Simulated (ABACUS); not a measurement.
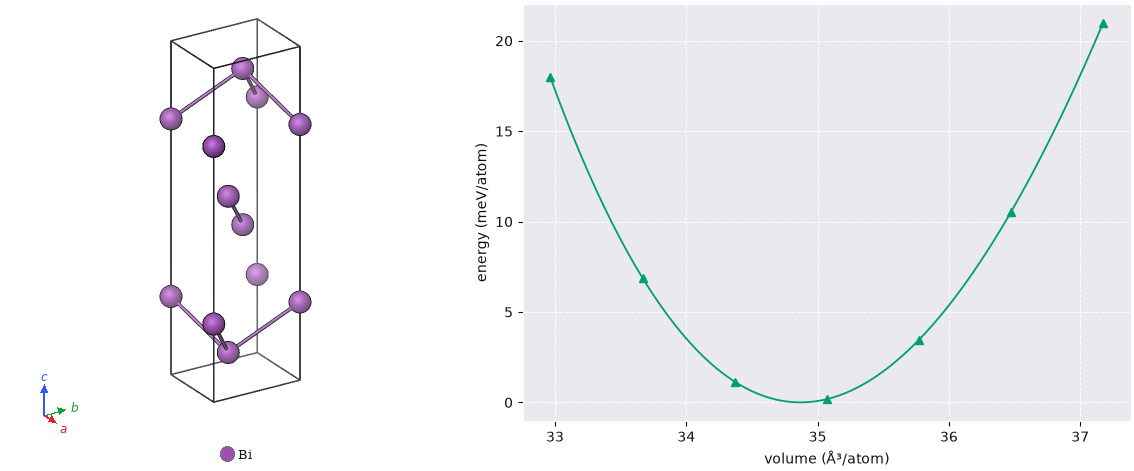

The plot gives the computed energy against volume for Bi, space group R-3m (No. 166). The conventional cell is drawn beside the plot.

Structure:
```
Bi
1.0
     2.26750    1.30914    3.93800
    -2.26750    1.30914    3.93800
     0.00000   -2.61828    3.93800
Bi
2
Direct
  0.76600 0.76600 0.76600
  0.23400 0.23400 0.23400
```

Method: DFT in plane waves or numerical atomic orbitals with pseudopotentials, no spin polarisation; energies at scaled volumes of the given cell, shape and fractions fixed, counted from the fit's minimum, third-order Birch-Murnaghan fit (ABACUS 3.10.1). Level: PBEsol.

| setting | value |
| --- | --- |
| k mesh | 7×7×7 |
| occupations | Fermi–Dirac |
| smearing width | 0.05 eV |
| potentials | PseudoDojo NC SR 0.4.1 PBEsol standard |
| wave cutoff | 898 eV |
| density cutoff | 3592 eV |
| program settings | basis pw |

From this curve and the settings, what does the calculation give for the pressure at the same points?

The pressure falls from 3.14 GPa at volume 32.97 Å³/atom to −2.79 GPa at 37.17 Å³/atom, and changes sign near 34.85 Å³/atom.

| volume (Å³/atom) | pressure (GPa) |
| --- | --- |
| 32.97 | 3.14 |
| 33.67 | 1.85 |
| 34.37 | 0.70 |
| 35.07 | −0.32 |
| 35.77 | −1.24 |
| 36.47 | −2.06 |
| 37.17 | −2.79 |

Note: spin-orbit coupling left out, heavy elements; the atomic fractions, and in a volume scan the shape, are frozen while scaling, which makes layered, chain and framework solids too stiff.

Timing: 8 timed runs behind this (PBEsol equation of state; inputs of 2 atoms) took 6.1 to 46 s of wall time each (median 6.9 s), on 4 MPI ranks of AMD EPYC 9R45 (Zen 5). Launch command: `OMP_NUM_THREADS=1 mpirun -np 4 abacus > log`. The hosts were shared with other jobs.
